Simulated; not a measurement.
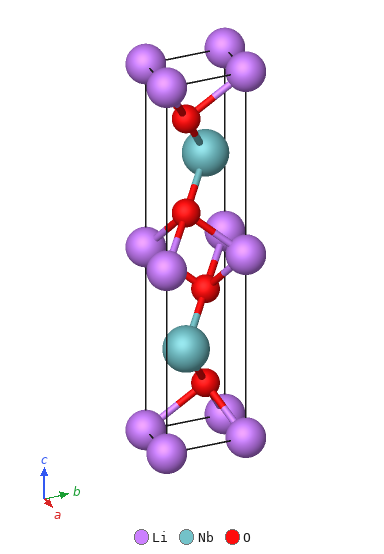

Ball-and-stick representation of a periodic structure, projected slightly off an axis. The frame is the simulation cell; atoms at its boundary are shown with their periodic copies.

Level of theory and settings: DFT, PAW plane waves, PBEsol, a 420 eV plane-wave basis, k-mesh 10×10×3, cold smearing of 0.11 eV, no spin polarisation.

Question: What charge does Bader's analysis assign to each element?

Answer: Li +0.89 e; Nb +1.70 e; O -1.30 e.

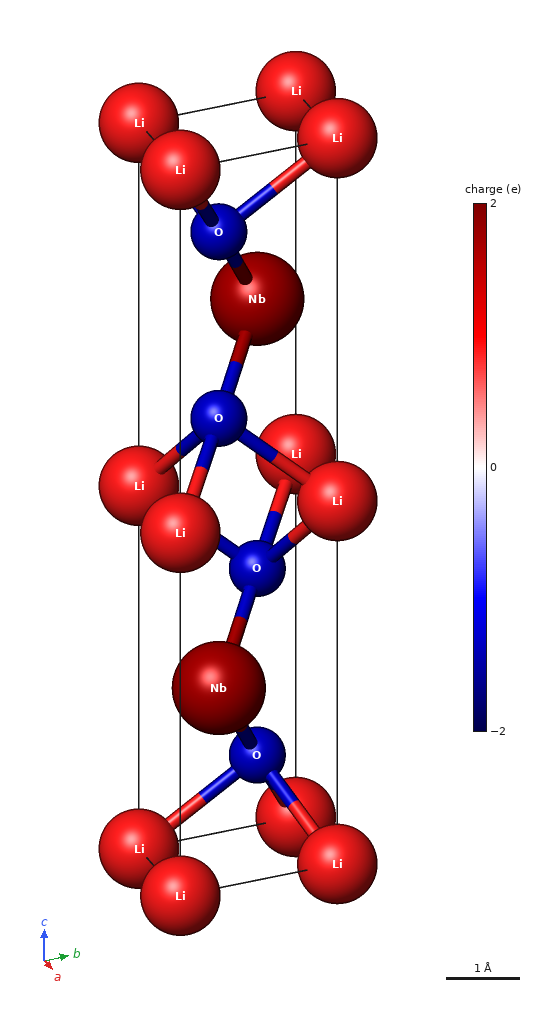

The atoms coloured by those charges.

The structure comes from a structure as deposited in the Crystallography Open Database, scaled to 99.6 % of the listed volume. Relaxation method: DFT, PAW plane waves, PBEsol.

At this level of theory the cell isn't at rest (compressed, at 5 GPa), so its distances can differ from those at equilibrium, the more so the softer the solid.

Cost: the run behind this (8 atoms in its input) needed 45 s of wall time on 2 threads of Arm Neoverse V1. Launch command: `dft run input.yaml --threads 2 --pin off --max-ram 3584MiB --backend cpu --events-out ev --progress --plain --runs-dir out`. The host was shared with other jobs. The program was a development build.
